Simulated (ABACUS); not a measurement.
# Electronic-structure run, with input and output: SiC

- system: SiC (F-43m, 2 atoms in the cell)
- method: Kohn-Sham DFT of a periodic cell, r2SCAN, SG15 ONCV 1.2 PBE, no spin polarisation (ABACUS 3.10.1)

The structure derives from an entry of the Crystallography Open Database. It belongs to a series of runs on one base structure; here: bands on the converged density.

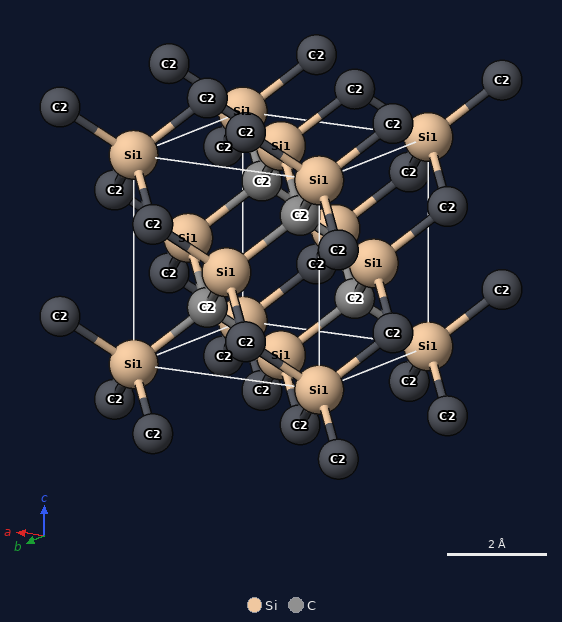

The structure as given in the input (ball-and-stick view of the cell 4 times as large as that of the calculation, set on its symmetry axes, seen at an oblique angle; neighbours outside the cell are drawn fainter; atoms are numbered from 1 in the order of the input). Near neighbours in the crystal (not all of them lie inside the picture): Si has 4 C at 1.89 Å; C has 4 Si at 1.89 Å.

Key numbers

```json
{"quantity": "outcome", "value": "converged"}
{"quantity": "space group (tolerance 0.01 Å)", "value": "F-43m (216)"}
{"quantity": "electrons treated", "value": "8"}
{"quantity": "Fermi energy of the self-consistent step", "value": "10.240 eV"}
{"quantity": "gap on the band path", "value": "1.72 eV"}
{"quantity": "hardware", "value": "4 threads of Intel Xeon (Sapphire Rapids), 64 GiB of memory available, shared host"}
{"quantity": "wall time", "value": "20 s (CPU time 82 s)"}
{"quantity": "peak memory", "value": "0.36 GiB"}
```

The input
```
INPUT_PARAMETERS
suffix              SiC
calculation         nscf
basis_type          pw
pseudo_dir          ./
symmetry            -1
dft_functional      MGGA_X_R2SCAN+MGGA_C_R2SCAN
ecutwfc             95.0
pseudo_rcut         10
nspin               1
nbands              14
ks_solver           dav
smearing_method     fd
smearing_sigma      0.00367493
scf_thr             1e-08
scf_nmax            100
mixing_type         broyden
mixing_beta         0.7
mixing_tau          1
init_chg            file
pw_diag_thr         1e-07
out_band            1
kpar                4
```

File STRU
```
ATOMIC_SPECIES
Si 28.0850 Si_ONCV_PBE-1.2.upf
C 12.0110 C_ONCV_PBE-1.2.upf

LATTICE_CONSTANT
1.8897261246

LATTICE_VECTORS
0.0000000000 2.1790000000 2.1790000000
2.1790000000 0.0000000000 2.1790000000
2.1790000000 2.1790000000 0.0000000000

ATOMIC_POSITIONS
Direct

Si
0.0
1
0.0000000000 0.0000000000 0.0000000000 1 1 1

C
0.0
1
0.7500000000 0.7500000000 0.7500000000 1 1 1
```

File KPT
```
K_POINTS
12
Line
0.00000000 0.00000000 0.00000000 10 // G
0.50000000 0.00000000 0.50000000 10 // X
0.50000000 0.25000000 0.75000000 10 // W
0.37500000 0.37500000 0.75000000 10 // K
0.00000000 0.00000000 0.00000000 10 // G
0.50000000 0.50000000 0.50000000 10 // L
0.62500000 0.25000000 0.62500000 10 // U
0.50000000 0.25000000 0.75000000 10 // W
0.50000000 0.50000000 0.50000000 10 // L
0.37500000 0.37500000 0.75000000 1 // K
0.62500000 0.25000000 0.62500000 10 // U
0.50000000 0.00000000 0.50000000 1 // X
```

Launched with:
```bash
OMP_NUM_THREADS=1 mpirun -np 4 abacus > log
```

Output
```
ABACUS v3.10.1

               Atomic-orbital Based Ab-initio Computation at UStc

 ------------------------------------------------------------------------------------

 READING GENERAL INFORMATION
                           global_out_dir = OUT.SiC/
                           global_in_card = INPUT
                               pseudo_dir = ./
                              orbital_dir =
                                    DSIZE = 4
                                    GSIZE = 1

 READING UNITCELL INFORMATION
                                    ntype = 2
                  lattice constant (Bohr) = 1.88973
              lattice constant (Angstrom) = 1

 READING ATOM TYPE 1
                               atom label = Si
                      L=0, number of zeta = 1
                      L=1, number of zeta = 1
                      L=2, number of zeta = 1
             number of atom for this type = 1

 READING ATOM TYPE 2
                               atom label = C
                      L=0, number of zeta = 1
                      L=1, number of zeta = 1
                      L=2, number of zeta = 1
             number of atom for this type = 1

                        TOTAL ATOM NUMBER = 2
DIRECT COORDINATES
    atom                   x                   y                   z     mag                  vx                  vy                  vz
taud_Si1            0.0000000000        0.0000000000        0.0000000000  0.0000        0.0000000000        0.0000000000        0.0000000000
taud_C1            0.7500000000        0.7500000000        0.7500000000  0.0000        0.0000000000        0.0000000000        0.0000000000

                          Volume (Bohr^3) = 139.636
                             Volume (A^3) = 20.6919

 Lattice vectors: (Cartesian coordinate: in unit of a_0)
                   +0              +2.179              +2.179
               +2.179                  +0              +2.179
               +2.179              +2.179                  +0
 Reciprocal vectors: (Cartesian coordinate: in unit of 2 pi/a_0)
            -0.229463           +0.229463           +0.229463
            +0.229463           -0.229463           +0.229463
            +0.229463           +0.229463           -0.229463
 The esolver type has been set to : ksdft_pw

                PAO radial cut off (Bohr) = 10

 Read in pseudopotential file is Si_ONCV_PBE-1.2.upf
                     pseudopotential type = NC
          exchange-correlation functional = PBE
                 nonlocal core correction = 0
                        valence electrons = 4
                                     lmax = 1
                           number of zeta = 0
                     number of projectors = 4
                           L of projector = 0
                           L of projector = 0
                           L of projector = 1
                           L of projector = 1
 XC functional updated to : MGGA_X_R2SCAN+MGGA_C_R2SCAN
          exchange-correlation functional = MGGA_X_R2SCAN+MGGA_C_R2SCAN
                PAO radial cut off (Bohr) = 10

 Read in pseudopotential file is C_ONCV_PBE-1.2.upf
                     pseudopotential type = NC
          exchange-correlation functional = PBE
                 nonlocal core correction = 0
                        valence electrons = 4
                                     lmax = 1
                           number of zeta = 0
                     number of projectors = 4
                           L of projector = 0
                           L of projector = 0
                           L of projector = 1
                           L of projector = 1
 XC functional updated to : MGGA_X_R2SCAN+MGGA_C_R2SCAN
          exchange-correlation functional = MGGA_X_R2SCAN+MGGA_C_R2SCAN
     initial pseudo atomic orbital number = 0

 SETUP THE ELECTRONS NUMBER
            electron number of element Si = 4
      total electron number of element Si = 4
             electron number of element C = 4
       total electron number of element C = 4
            AUTOSET number of electrons:  = 8
                           occupied bands = 4
                                   NBANDS = 14
                                   NLOCAL = 18

 SETUP THE PLANE WAVE BASIS
 energy cutoff for charge/potential (unit:Ry) = 380
            fft grid for charge/potential = [ 40, 40, 40 ]
                        fft grid division = [ 1, 1, 1 ]
        big fft grid for charge/potential = [ 40, 40, 40 ]
                                     nbxx = 64000
                                     nrxx = 64000

 SETUP PLANE WAVES FOR CHARGE/POTENTIAL
                    number of plane waves = 17477
                         number of sticks = 889

 PARALLEL PW FOR CHARGE/POTENTIAL
     PROC   COLUMNS(POT)             PW
        1            889          17477
 --------------- sum -------------------
        1            889          17477
                            number of |g| = 220
                                  max |g| = 34.3299
                                  min |g| = 0

----------- Double Check Mixing Parameters Begin ------------
mixing_type: broyden
mixing_beta: 0.7
mixing_gg0: 1
mixing_gg0_min: 0.1
mixing_ndim: 8
----------- Double Check Mixing Parameters End ------------

 SETUP K-POINTS
                                    nspin = 1
                                   nkstot = 102
K-POINTS DIRECT COORDINATES
 KPOINTS    DIRECT_X    DIRECT_Y    DIRECT_Z  WEIGHT
       1  0.00000000  0.00000000  0.00000000  1.0000
       2  0.05000000  0.00000000  0.05000000  1.0000
       3  0.10000000  0.00000000  0.10000000  1.0000
       4  0.15000000  0.00000000  0.15000000  1.0000
       5  0.20000000  0.00000000  0.20000000  1.0000
       6  0.25000000  0.00000000  0.25000000  1.0000
       7  0.30000000  0.00000000  0.30000000  1.0000
       8  0.35000000  0.00000000  0.35000000  1.0000
       9  0.40000000  0.00000000  0.40000000  1.0000
      10  0.45000000  0.00000000  0.45000000  1.0000
      11  0.50000000  0.00000000  0.50000000  1.0000
      12  0.50000000  0.02500000  0.52500000  1.0000
      13  0.50000000  0.05000000  0.55000000  1.0000
      14  0.50000000  0.07500000  0.57500000  1.0000
      15  0.50000000  0.10000000  0.60000000  1.0000
      16  0.50000000  0.12500000  0.62500000  1.0000
      17  0.50000000  0.15000000  0.65000000  1.0000
      18  0.50000000  0.17500000  0.67500000  1.0000
      19  0.50000000  0.20000000  0.70000000  1.0000
      20  0.50000000  0.22500000  0.72500000  1.0000
      21  0.50000000  0.25000000  0.75000000  1.0000
      22  0.48750000  0.26250000  0.75000000  1.0000
      23  0.47500000  0.27500000  0.75000000  1.0000
      24  0.46250000  0.28750000  0.75000000  1.0000
      25  0.45000000  0.30000000  0.75000000  1.0000
      26  0.43750000  0.31250000  0.75000000  1.0000
      27  0.42500000  0.32500000  0.75000000  1.0000
      28  0.41250000  0.33750000  0.75000000  1.0000
      29  0.40000000  0.35000000  0.75000000  1.0000
      30  0.38750000  0.36250000  0.75000000  1.0000
[... 72 further k points ...]

           k-point number in this process = 26
       minimum distributed K point number = 25

[... K-POINTS CARTESIAN COORDINATES: 26 rows ...]

[... K-POINTS DIRECT COORDINATES: 26 rows ...]

 SETUP PLANE WAVES FOR WAVE FUNCTIONS
     energy cutoff for wavefunc (unit:Ry) = 95
              fft grid for wave functions = [ 40, 40, 40 ]
                    number of plane waves = 2741
                         number of sticks = 253

 PARALLEL PW FOR WAVE FUNCTIONS
     PROC   COLUMNS(POT)             PW
        1            253           2741
 --------------- sum -------------------
        1            253           2741

 SETUP NONLOCAL PSEUDOPOTENTIALS IN PLANE WAVE BASIS
 Si non-local projectors:
 projector 1 L=0
 projector 2 L=0
 projector 3 L=1
 projector 4 L=1
 C non-local projectors:
 projector 1 L=0
 projector 2 L=0
 projector 3 L=1
 projector 4 L=1
      TOTAL NUMBER OF NONLOCAL PROJECTORS = 16

 Init Non-Local PseudoPotential table :
 Init Non-Local-Pseudopotential done.

                                     npwx = 2200

 -------------------------------------------
 NONSELF-CONSISTENT
 -------------------------------------------
                                 init_chg = file
 try to read charge from file
 Read in the charge density: OUT.SiC//SiC-CHARGE-DENSITY.restart
 try to read kinetic energy density from file
 Read in the kinetic energy density: OUT.SiC//SiC-TAU-DENSITY.restart

 PW ALGORITHM --------------- ION=   1  ELEC=   1--------------------------------
 k(1/102) Iter steps (avg)=13 threshold=1e-07
 k(2/102) Iter steps (avg)=13 threshold=1e-07
 k(3/102) Iter steps (avg)=12 threshold=1e-07
 k(4/102) Iter steps (avg)=12 threshold=1e-07
 k(5/102) Iter steps (avg)=12 threshold=1e-07
 k(6/102) Iter steps (avg)=13 threshold=1e-07
 k(7/102) Iter steps (avg)=15 threshold=1e-07
 k(8/102) Iter steps (avg)=19 threshold=1e-07
 k(9/102) Iter steps (avg)=21 threshold=1e-07
 k(10/102) Iter steps (avg)=17 threshold=1e-07
 k(11/102) Iter steps (avg)=16 threshold=1e-07
 k(12/102) Iter steps (avg)=16 threshold=1e-07
 k(13/102) Iter steps (avg)=17 threshold=1e-07
 k(14/102) Iter steps (avg)=17 threshold=1e-07
 k(15/102) Iter steps (avg)=20 threshold=1e-07
 k(16/102) Iter steps (avg)=22 threshold=1e-07
 k(17/102) Iter steps (avg)=23 threshold=1e-07
 k(18/102) Iter steps (avg)=22 threshold=1e-07
 k(19/102) Iter steps (avg)=23 threshold=1e-07
 k(20/102) Iter steps (avg)=22 threshold=1e-07
 k(21/102) Iter steps (avg)=21 threshold=1e-07
 k(22/102) Iter steps (avg)=22 threshold=1e-07
 k(23/102) Iter steps (avg)=23 threshold=1e-07
 k(24/102) Iter steps (avg)=22 threshold=1e-07
 k(25/102) Iter steps (avg)=19 threshold=1e-07
 k(26/102) Iter steps (avg)=20 threshold=1e-07
[... levels at 26 k points of this process ...]

 Density error is 0.00000000000
                          Error Threshold = 1.00000000000e-07
----------------------------------------------------------
     Energy           Rydberg                 eV
----------------------------------------------------------
 E_KohnSham     -19.3409468711       -263.1470821629
 E_KS(sigma->0) -19.3409468709       -263.1470821598
 E_Harris       -19.3409468711       -263.1470821629
 E_band         1.8077916928         24.5962678188
 E_one_elec     5.3163320849         72.3324088144
 E_Hartree      2.3693316836         32.2364113485
 E_xc           -6.0953888696        -82.9320201527
 E_Ewald        -20.9312217695       -284.7838821670
 E_entropy(-TS) -0.0000000004        -0.0000000061
 E_descf        0.0000000000         0.0000000000
 E_exx          0.0000000000         0.0000000000
 E_Fermi        0.7547992540         10.2695707002
----------------------------------------------------------

 charge density convergence is achieved
 final etot is -263.14708216 eV
 EFERMI = 10.269570700 eV

 STATE ENERGY(eV) AND OCCUPATIONS    NSPIN == 1
 1/26 kpoint (Cartesian) = 0.0000 0.0000 0.0000 (2133 pws)
       1       -6.93991      0.0196078
       2        9.38124      0.0196078
       3        9.38124      0.0196078
       4        9.38124      0.0196078
       5        15.9673    6.34402e-52
       6        17.1892    1.54518e-62
       7        17.1892    1.54518e-62
       8        17.1892    1.54518e-62
       9        24.6811        0.00000
      10        24.6811        0.00000
      11        26.9328        0.00000
      12        27.8244        0.00000
      13        27.8244        0.00000
      14        27.8244        0.00000

 2/26 kpoint (Cartesian) = 0.0000 0.022946 0.0000 (2149 pws)
       1       -6.87214      0.0196078
       2        9.15644      0.0196078
       3        9.24553      0.0196078
       4        9.24553      0.0196078
       5        16.1726    1.04458e-53
       6        17.0120    5.35602e-61
       7        17.3906    2.75189e-64
       8        17.3906    2.75189e-64
       9        23.7984        0.00000
      10        24.7594        0.00000
      11        27.1632        0.00000
      12        27.9598        0.00000
      13        27.9598        0.00000
      14        28.5835        0.00000

 3/26 kpoint (Cartesian) = 0.0000 0.045893 0.0000 (2153 pws)
       1       -6.66951      0.0196078
       2        8.56350      0.0196078
       3        8.88381      0.0196078
       4        8.88381      0.0196078
       5        16.3510    2.94920e-55
       6        16.8361    1.80285e-59
       7        17.9461    4.12204e-69
       8        17.9461    4.12204e-69
       9        22.2750        0.00000
      10        24.9939        0.00000
      11        27.9486        0.00000
      12        28.3658        0.00000
      13        28.3658        0.00000
      14        29.6722        0.00000

 4/26 kpoint (Cartesian) = 0.0000 0.068839 0.0000 (2169 pws)
       1       -6.33422      0.0196078
       2        7.74682      0.0196078
       3        8.39223      0.0196078
       4        8.39223      0.0196078
       5        15.6796    2.00338e-49
       6        17.1984    1.28572e-62
       7        18.7503    4.26425e-76
       8        18.7503    4.26425e-76
       9        21.1004        0.00000
      10        25.3832        0.00000
      11        29.0398        0.00000
      12        29.0398        0.00000
      13        29.1386        0.00000
      14        30.5732        0.00000

 5/26 kpoint (Cartesian) = 0.0000 0.091785 0.0000 (2181 pws)
       1       -5.87032      0.0196078
       2        6.80500      0.0196078
       3        7.85938      0.0196078
       4        7.85938      0.0196078
       5        14.8174    6.16687e-42
       6        16.9587    1.55465e-60
       7        19.7020    2.30860e-84
       8        19.7020    2.30860e-84
       9        20.9373        0.00000
      10        25.9248        0.00000
      11        29.9689        0.00000
      12        29.9689        0.00000
      13        30.5830        0.00000
      14        31.3815        0.00000

 6/26 kpoint (Cartesian) = 0.0000 0.11473 0.0000 (2181 pws)
       1       -5.28456      0.0196078
       2        5.78575      0.0196078
       3        7.34675      0.0196078
       4        7.34675      0.0196078
       5        13.8861    7.57641e-34
       6        16.2039    5.59106e-54
       7        20.7252        0.00000
       8        20.7252        0.00000
       9        21.6463        0.00000
      10        26.6137        0.00000
      11        31.1125        0.00000
      12        31.1125        0.00000
      13        31.9223        0.00000
      14        32.4281        0.00000

[... levels at 20 further k points ...]

 --------------------------------------------
 !FINAL_ETOT_IS -263.1470821628841 eV
 --------------------------------------------

 Output bands in file: OUT.SiC/BANDS_1.dat
```
